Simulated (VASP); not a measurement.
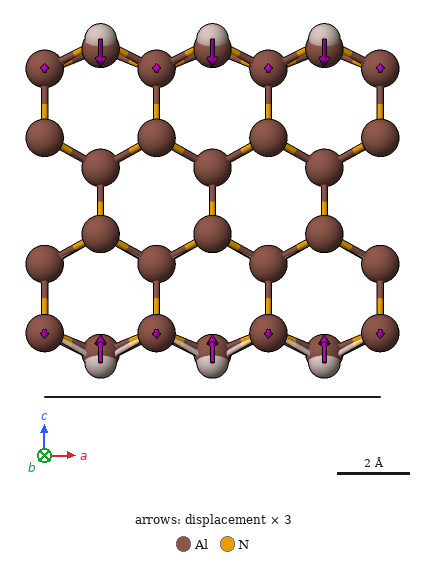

A relaxation of a slab of composition AlN. The starting structure is drawn faded, the final one solid; purple arrows show the displacements, 3 times their true length.

A ball-and-stick model of the 3 × 1 repeat of the cell, outlined in the plane, without the vacuum (origin shifted), seen along the b axis.

The run lets the atoms move in a fixed cell.

All numbers below come from VASP 6.6.1, Kohn-Sham DFT of a periodic cell, PBEsol, VASP PAW PBE potentials, recommended.

Input file:
```
PREC = Accurate
ENCUT = 520
EDIFF = 1E-7
ISMEAR = 0
SIGMA = 0.05
LREAL = False
LASPH = True
NELM = 100
ALGO = Normal
ISIF = 2
LWAVE = False
LCHARG = False
LDIPOL = True
IDIPOL = 3
DIPOL = 0.5 0.5 0.500
GGA = PS
IBRION = 2
NSW = 100
EDIFFG = -0.015
KPAR = 8
```

Launched with:
```bash
cat potpaw_PBE.64/Al/POTCAR potpaw_PBE.64/N/POTCAR > POTCAR
mpirun -np 8 vasp_std > vasp.out
```

Question: Atoms of which element are displaced furthest, and by how much?

Answer: Aluminium: up to 0.29 Å, against 0.04 Å for nitrogen.

Question: Describe the change and its energy.

Answer: Over 19 geometry steps the energy falls by 0.968 eV per cell of the calculation. The largest force component goes from 1.9 to 0.01 eV/Å. The largest moves relative to the structure's centre, 0.29 Å, are those of Al atoms. Largest moves by element: Al 0.29 Å, N 0.04 Å. The lattice vectors keep their values. Some distances before and after: Al–N 1.893 → 1.770 Å, Al–N 1.894 → 1.961 Å, Al–N 1.894 → 1.833 Å, Al–N 1.894 → 1.877 Å. Among the angles between lasting bonds that change: Al–N–Al 110.5° → 101.3°, N–Al–N 108.4° → 116.5°, N–Al–N 110.5° → 115.5°.

Timing: the PBEsol relaxation behind this (16 atoms in its input) took 19 min on 8 MPI ranks of Intel Xeon Platinum 8259CL (Skylake/Cascade Lake). The host was shared with other jobs.
